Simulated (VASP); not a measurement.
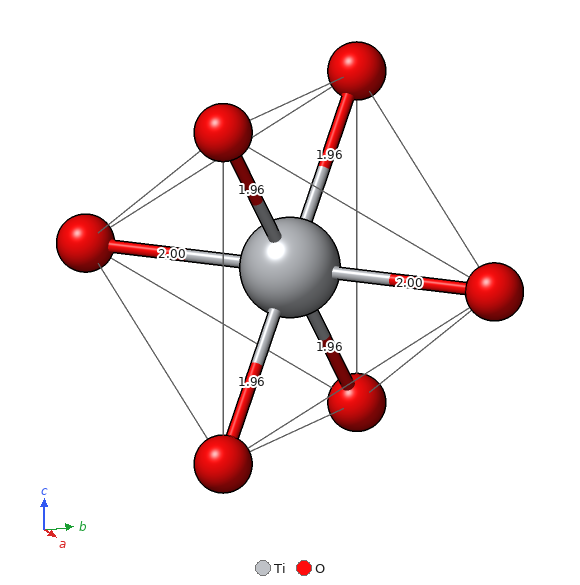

Coordination of Ti in TiO2 (P4_2/mnm); bond lengths in Å. Shape measures S are computed against regular polyhedra or, for capped shapes, the nearer of the equal-edge and equal-bond forms. Source: the end point of a relaxation with VASP Kohn-Sham DFT of a periodic cell, RPBE with D3, VASP PAW PBE potentials, recommended in VASP 6.6.1.

**Name the coordination polyhedron and say how regular it is.**

TiO6: a slightly distorted octahedron (coordination number 6, S = 0.36; next best trigonal prism, S = 16.1).

**Does the central atom sit at the centroid of its ligands?**

Yes, to within 0.01 Å; the site symmetry is mmm.

Time and hardware: the RPBE+D3 cell relaxation behind this (6 atoms in its input) took 12 min (wall time) on one MPI rank of Intel Xeon Platinum 8259CL (Skylake/Cascade Lake). The host was shared with other jobs, which can slow a run.
